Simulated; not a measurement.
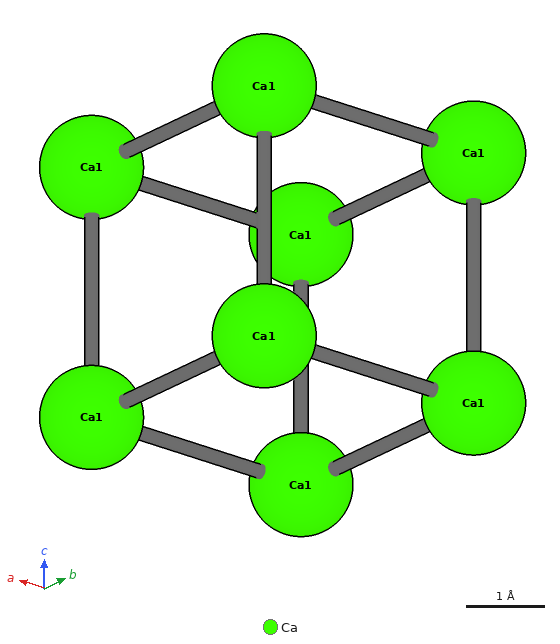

Reference structure: a symmetric starting cell of Ca. A ball-and-stick model of the cell of the calculation, seen from a free direction.

All numbers below come from an electronic-structure code, DFT PBE, scalar-relativistic, plane waves, PAW. Set-up: plane-wave cutoff 420 eV; k-point mesh 12 × 12 × 12; occupations gaussian; smearing width 0.1 eV; no spin polarisation.

Now this is done to it. The cell is strained by −9.5 % along [1 −1 −1] and +2.5 % across it (volume −4.9 %), the atoms keeping their fractional coordinates. No relaxation follows. The starting cell wasn't computed here and needn't be at equilibrium, so the pressure needn't be due to the change alone.

What does the calculation give for the changed structure?

The pressure is 0.9 GPa (not all of it need come from the change, since the unchanged cell can be under pressure at this level too). The principal stresses (compression positive) are −0.6 GPa along [1 −1 −1] and 1.6 GPa across it. All forces vanish by symmetry. Among the bonded contacts that change: Ca–Ca 3.489 → 3.442 Å. The space group (tolerance 0.01 Å) goes from Pm-3m (No. 221) to R-3m (No. 166).

The changed structure in the same view:

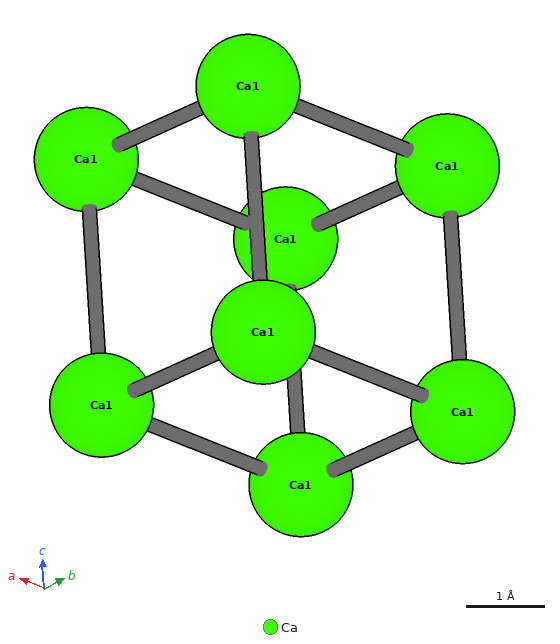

The PBE single point behind this needed 7.6 s of wall time on one thread (processor not recorded). Launch command: `dft run input.yaml --threads 1 --pin off --max-ram 1331MiB --backend cpu --events-out ev --progress --plain --runs-dir out`. The program was a development build.
